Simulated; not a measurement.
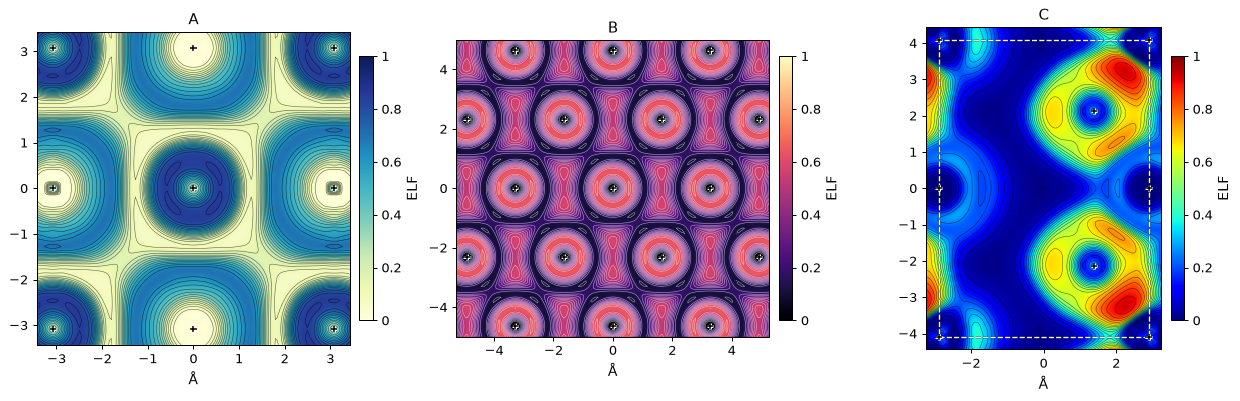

The electron localisation function of 3 systems, each on a plane through atoms (crosses mark nuclei in the plane).

The calculation used an electronic-structure code, DFT r2SCAN, scalar-relativistic, plane waves, PAW.

System 1: YTe, the (010) plane of the conventional cell. Space group Fm-3m.

```
Y Te
1.0
     6.16482    0.00000    0.00000
     0.00000    6.16482    0.00000
     0.00000    0.00000    6.16482
Y Te
4 4
Direct
  0.00000 0.00000 0.00000
  0.50000 0.50000 0.00000
  0.50000 0.00000 0.50000
  0.00000 0.50000 0.50000
  0.50000 0.00000 0.00000
  0.00000 0.50000 0.00000
  0.00000 0.00000 0.50000
  0.50000 0.50000 0.50000
```

System 2: Al$_{3}$InAs$_{4}$, the (011) plane of the conventional cell. Space group P-43m.

```xyz
8
Lattice="5.7807 0.0000 0.0000 0.0000 5.7807 0.0000 0.0000 0.0000 5.7807" Properties=species:S:1:pos:R:3 pbc="T T T"
Al    2.8904    2.8904    0.0000
Al    2.8904    0.0000    2.8904
Al    0.0000    2.8904    2.8904
In    0.0000    0.0000    0.0000
As    4.2741    4.2741    1.5066
As    4.2741    1.5066    4.2741
As    1.5066    4.2741    4.2741
As    1.5066    1.5066    1.5066
```

System 3: Ti, the (11̄0) plane of the calculation cell. Space group Im-3m; computed pressure about −3 GPa in this cell; computed without spin polarisation.

```
CELL_PARAMETERS angstrom
-3.28200 0.00000 0.00000
0.00000 -3.28200 0.00000
0.00000 0.00000 9.84600
ATOMIC_POSITIONS crystal
Ti 0.50000 0.50000 0.16667
Ti 0.00000 0.00000 0.00000
Ti 0.50000 0.50000 0.50000
Ti 0.00000 0.00000 0.33333
Ti 0.50000 0.50000 0.83333
Ti 0.00000 0.00000 0.66667
```

Q: Which map belongs to which system?

A: Panel A is system 1, YTe: the plane holds Y and Te. Y–Te (3.08 Å): the ELF peaks at about 0.70 in the valence shell of Te, 1.3 Å from its nucleus, and drops to about 0.10 between the two atoms. Panel B is system 3, Ti: the plane holds Ti. Ti–Ti (2.84 Å): the ELF is about 0.15 at the midpoint (no shared electron pair shows on this line). Panel C is system 2, Al$_{3}$InAs$_{4}$: the plane holds Al, In and As. Al–As (2.47 Å): the ELF peaks at about 0.95 between the atoms; a shared electron pair.

Wall-clock times: r2SCAN cell relaxation (8 atoms), 50 s on 2 threads; r2SCAN single point (2 runs, 4 to 6 atoms), 32 to 82 s each on 1 to 2 threads. They ran on Arm Neoverse V1 or Arm Neoverse V2. Launch command of the longest: `dft run input.yaml --threads 1 --pin off --max-ram 2560MiB --backend cpu --events-out ev --progress --plain --runs-dir out`. This isn't a like-for-like benchmark. The hosts were shared, so the times are rough. The program was a development build.
